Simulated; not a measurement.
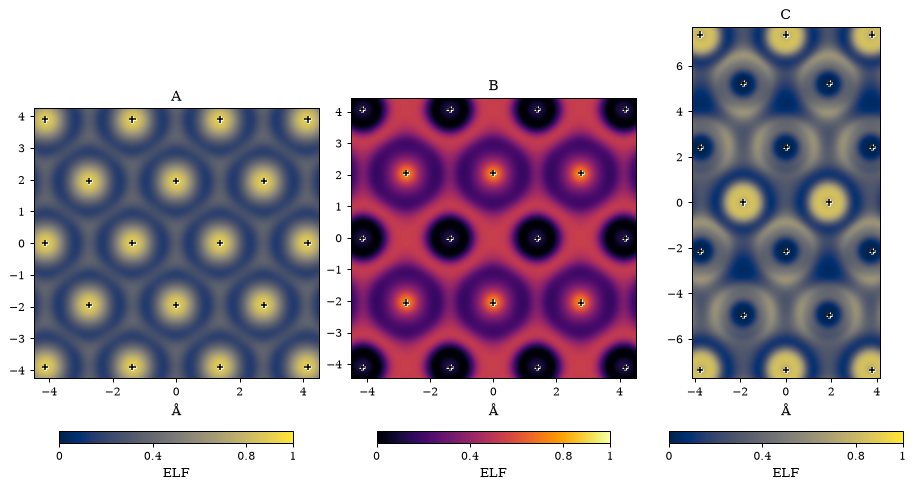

The ELF of 3 systems, each on a plane through atoms (crosses mark nuclei in the plane).

Level of theory: DFT PBEsol, scalar-relativistic, plane waves, PAW.

System 1: AlNi, the (110) plane of the conventional cell. Space group P4/mmm; a structure from a database of computed crystals, not necessarily the ambient phase; changed on purpose from its base cell (uniaxial strain along c, a, b and atoms relaxed: -3.0 %); computed without spin polarisation.

```cif
data_structure
_symmetry_space_group_name_H-M 'P 1'
_symmetry_Int_Tables_number 1
_cell_length_a 2.8958
_cell_length_b 2.8958
_cell_length_c 2.7765
_cell_angle_alpha 90.000
_cell_angle_beta 90.000
_cell_angle_gamma 90.000
_cell_volume 23.28
loop_
_atom_site_label
_atom_site_type_symbol
_atom_site_fract_x
_atom_site_fract_y
_atom_site_fract_z
_atom_site_occupancy
Al1 Al 0.50000 0.50000 0.50000 1
Ni1 Ni 0.00000 0.00000 0.00000 1
```

System 2: Fe, the (110) plane of the conventional cell. Space group Im-3m; changed on purpose from its base cell (volume × 0.97); computed pressure about 8 GPa in this cell; spin-polarised.

System 3: HfGe2, the (001) plane of the conventional cell. Space group Cmcm.

**Which map belongs to which system?**

Panel A is system 2, Fe: the plane holds Fe. Fe–Fe (2.39 Å): the ELF is about 0.25 at the midpoint (no localised pair shows between them). Panel B is system 1, AlNi: the plane holds Al and Ni. Al–Ni (2.47 Å): the ELF is about 0.40 at the midpoint. Panel C is system 3, HfGe2: the plane holds Hf and Ge.

Wall time of the runs: PBEsol single point, 8.4 s on one thread of Arm Neoverse V2; PBEsol cell relaxation (2 runs, 2 to 6 atoms), 37 s to 2.7 min each on one thread of Intel Xeon 6975P-C (Granite Rapids). Launch command: `dft run input.yaml --threads 1 --pin off --max-ram 2560MiB --backend cpu --events-out ev --progress --plain --runs-dir out`. Each time covers all that its run computed. The hosts were shared, so the times are rough. The program was a development build.
